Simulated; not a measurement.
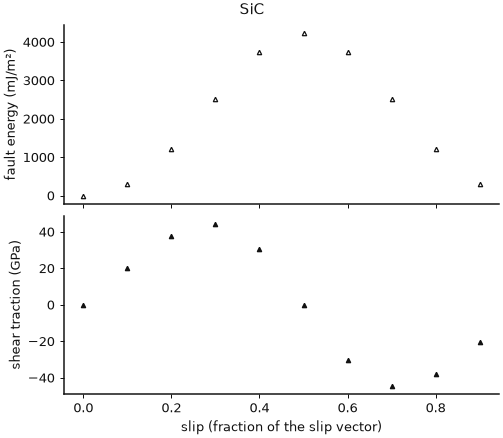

**Figure.** Fault energy and shear traction against slip for SiC, space group F-43m (No. 216).

The points at slip 0.6, 0.7, 0.8 and 0.9 follow from computed ones by symmetry.

The highest fault energy among the points, the barrier to rigid slip along this vector, is 4220 mJ/m² at slip 0.5; no local minimum, hence no metastable fault, shows among the points. The shear traction goes from 0.00 GPa at slip 0.0 to −20.20 GPa at 0.9, not monotonically, with a high of 44.45 GPa at 0.3 and a low of −44.45 GPa at 0.7. The spacing at cut is 1.89 Å.

Calculation: rigid slide of a crystal across a plane by tilting cell vector c, one fault a cell, unrelaxed, by plane-wave density functional theory with PAW datasets, free energies less that of the undisturbed cell; scalar-relativistic. Level: r2SCAN, no spin polarisation.

- wave cutoff: 500 eV
- k mesh: 10×10×2
- occupations: Gaussian
- smearing width: 0.05 eV
- k shift: (0, 0, 0) (mesh steps)
- start: relaxed
- height of the cut: 0 (fraction of cell vector c)
- slip vector: (1, 0) (multiples of cell vectors a and b)

The given structure:
```
CELL_PARAMETERS angstrom
2.17814 -2.17814 0.00000
2.17814 0.00000 -2.17814
8.71258 8.71258 8.71258
ATOMIC_POSITIONS crystal
Si 0.00000 0.00000 0.39580
Si 0.33333 0.33333 0.22913
Si 0.66667 0.66667 0.56247
Si 0.00000 0.00000 0.89580
Si 0.33333 0.33333 0.72913
Si 0.66667 0.66667 0.06247
C 0.66667 0.66667 0.43747
C 0.00000 0.00000 0.27080
C 0.33333 0.33333 0.60413
C 0.66667 0.66667 0.93747
C 0.00000 0.00000 0.77080
C 0.33333 0.33333 0.10413
```

Run times: 6 of the runs behind this (r2SCAN single point; inputs of 12 atoms) took 9.2 to 44 s of wall time each (median 37 s), on 2 threads of virtual AMD Turin (Zen 5). Launch command: `dft run input.yaml --threads 2 --pin off --max-ram 5120MiB --backend cpu --events-out ev --progress --plain --runs-dir out`. The hosts were shared with other jobs. The program was a development build.
